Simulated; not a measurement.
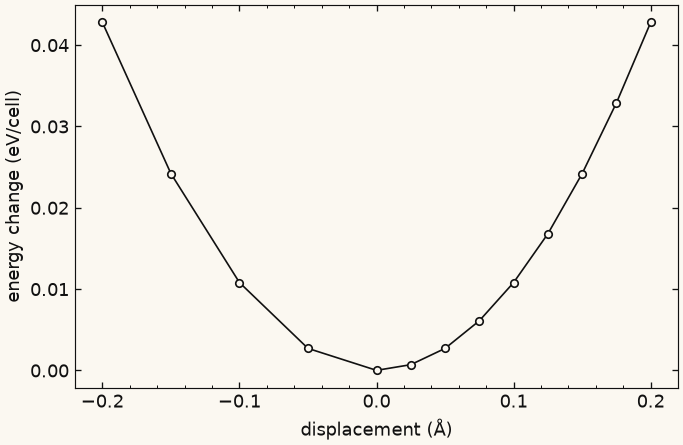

The picture above shows the energy change against displacement for YHg, space group Pm-3m (No. 221).

The given structure:
```xyz
2
Lattice="3.6820 0.0000 0.0000 0.0000 3.6820 0.0000 0.0000 0.0000 3.6820" Properties=species:S:1:pos:R:3 pbc="T T T"
Y     1.8410    1.8410    1.8410
Hg    0.0000    0.0000    0.0000
```

How it was computed, with an electronic-structure code: all atoms of one element of a crystal moved along a line, all else fixed, by plane-wave density functional theory with PAW datasets, free energies less that of the undisturbed cell; scalar-relativistic. Level: PBEsol, no spin polarisation.

| setting | value |
| --- | --- |
| wave cutoff | 420 eV |
| k mesh | 14×14×14 |
| occupations | Gaussian |
| smearing width | 0.15 eV |
| k shift | (0, 0, 0) (mesh steps) |
| start | as given |
| moved element | Y |
| direction | (0, 0, 1) (Cartesian unit vector) |

The points at displacement −0.15, −0.05, 0.1 and 0.2 follow from computed ones by symmetry.

**Does the undistorted structure sit at the bottom of the curve?**

Yes: the energy rises on both sides of the starting structure, which is therefore a minimum along this path.

**What does the calculation give for the harmonic force constant k (E = k x²/2 near the start)?**

2.16 eV/Å².

Note: reference crystal is not relaxed.

Timing: 9 of the runs behind this (PBEsol single point; inputs of 2 atoms) took 12 to 54 s of wall time each (median 36 s), on one thread of Arm Neoverse N1. Launch command: `dft run input.yaml --threads 1 --pin off --max-ram 2560MiB --backend cpu --events-out ev --progress --plain --runs-dir out`. The hosts were shared with other jobs. The program was a development build.
